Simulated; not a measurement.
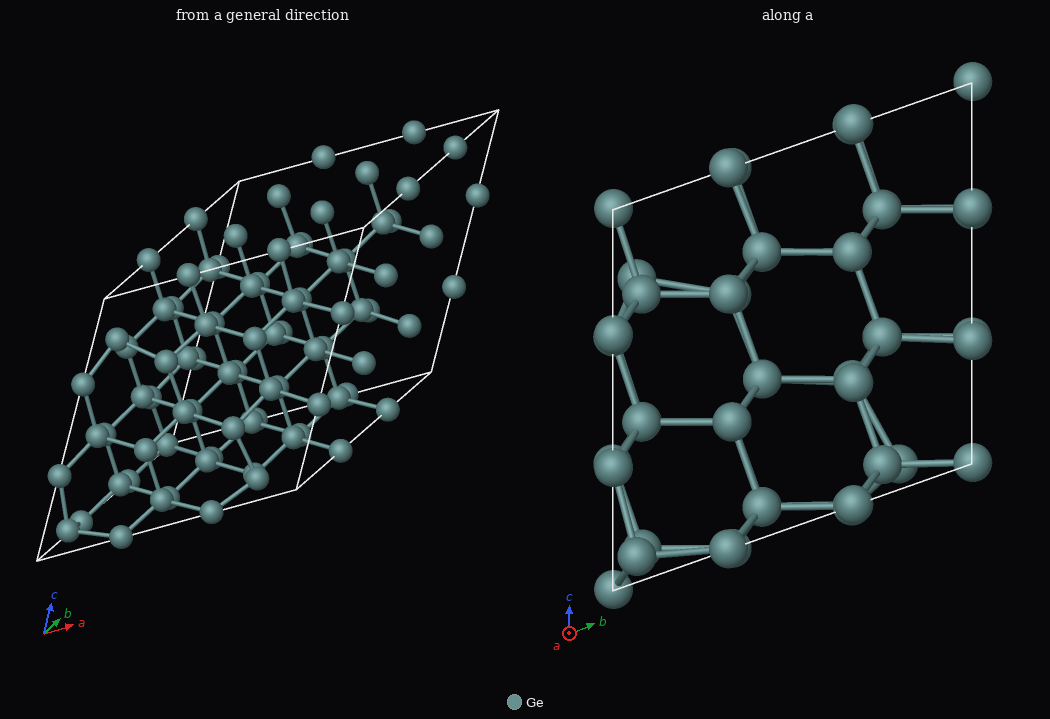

This ball-and-stick model is shown from a general direction and along the a axis. The lines enclose the simulation cell; boundary atoms appear with their images.

Size of the cell: a = 12.00 Å, b = 12.00 Å, c = 12.00 Å, α = 60.00°, β = 60.00°, γ = 60.00°.

Bonds shown: Ge–Ge up to 2.75 Å (cut-off distances).

The composition is Ge.

**Identify the Bravais lattice.**

Face-centred cubic.

**What is the dimensionality of the bonded network?**

The bonds build a three-dimensional framework.

The structure comes from a structure as deposited in the Crystallography Open Database, repeated into a supercell with a point defect put in. The atoms were relaxed in a fixed cell with DFT, PBE, plane-wave PAW, scalar-relativistic, frozen cores.

Cost: the run behind this (53 atoms in its input) took 4.5 min (wall time) on 4 threads of Intel Xeon 6975P-C (Granite Rapids), with a peak memory of 5.4 GiB. The host was shared, and the program was a development build.
